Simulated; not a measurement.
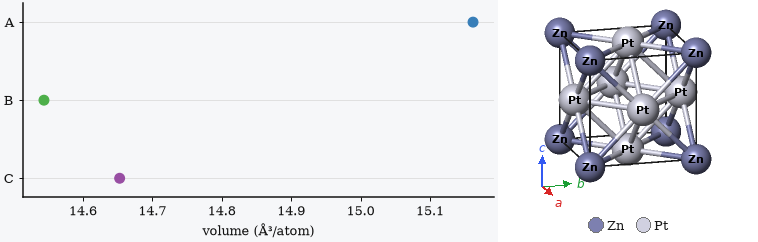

The plot gives the computed volume by functional for ZnPt₃, space group Pm-3m (No. 221). The labels are replaced by letters. In alphabetical order the cases are: PBE; PBE+D3(BJ); PBEsol. The conventional cell is drawn beside the plot.

Structure:
```xyz
4
Lattice="3.8930 0.0000 0.0000 0.0000 3.8930 0.0000 0.0000 0.0000 3.8930" Properties=species:S:1:pos:R:3 pbc="T T T"
Zn    0.0000    0.0000    0.0000
Pt    0.0000    1.9465    1.9465
Pt    1.9465    0.0000    1.9465
Pt    1.9465    1.9465    0.0000
```

Method: volume and cell lengths of one structure relaxed by several density functionals; plane waves with PAW datasets, Γ-centred k mesh. All runs: no spin polarisation.

- occupations: Gaussian
- smearing width: 0.1 eV

The space group named is that of the starting cell.

Which letter stands for which functional?

Answer. A: PBE (15.2 Å³/atom); B: PBEsol (14.5 Å³/atom); C: PBE+D3(BJ) (14.7 Å³/atom).

Wall time of the runs with 4 atoms in the input, where recorded: PBE cell relaxation, 54 s; PBE+D3(BJ) cell relaxation, 59 s; PBEsol cell relaxation, 64 s. They ran on one thread of Arm Neoverse V1. This isn't a like-for-like benchmark. The hosts were shared with other jobs. The program was a development build.
